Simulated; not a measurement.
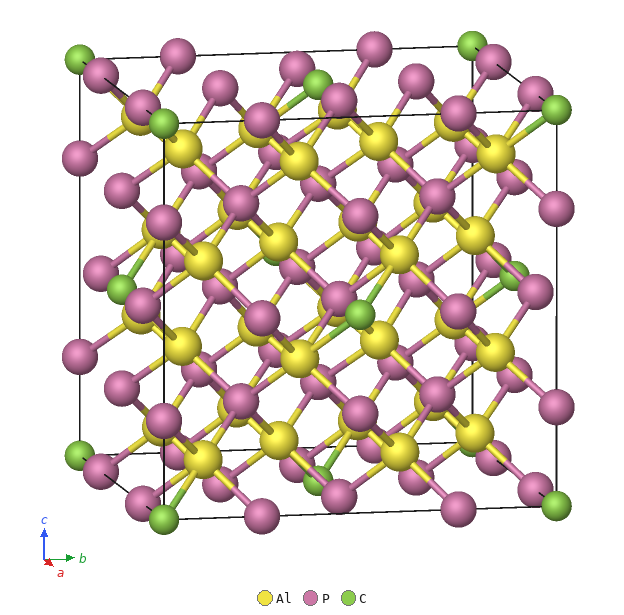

The image is a ball-and-stick drawing of a crystal, viewed slightly off an axis. The parallelepiped is the conventional unit cell.

Cell constants: a = 11.015 Å, b = 11.015 Å, c = 11.015 Å, α = 90.00°, β = 90.00°, γ = 90.00°.

Treated as bonds: Al–C up to 2.56 Å, Al–P up to 2.96 Å (cut-off distances).

The composition is Al$_{8}$P$_{8}$C.

Question: State the lattice type.

Answer: Face-centred cubic.

Question: To which atoms is each P bonded?

Answer: Four Al in a tetrahedral arrangement at about 2.3 to 2.4 Å.

Question: What kind of network do the bonds form?

Answer: The bonds build a three-dimensional framework.

The model was built from a structure listed in the Materials Project, repeated into a supercell with a point defect put in. The atoms were relaxed in a fixed cell with DFT PBE, scalar-relativistic, plane waves, PAW.

Cost: the PBE relaxation behind this (17 atoms in its input) needed 8.8 s on 4 threads of Arm Neoverse V2, with a peak memory of 0.65 GiB. The host was shared with other jobs. The program was a development build.
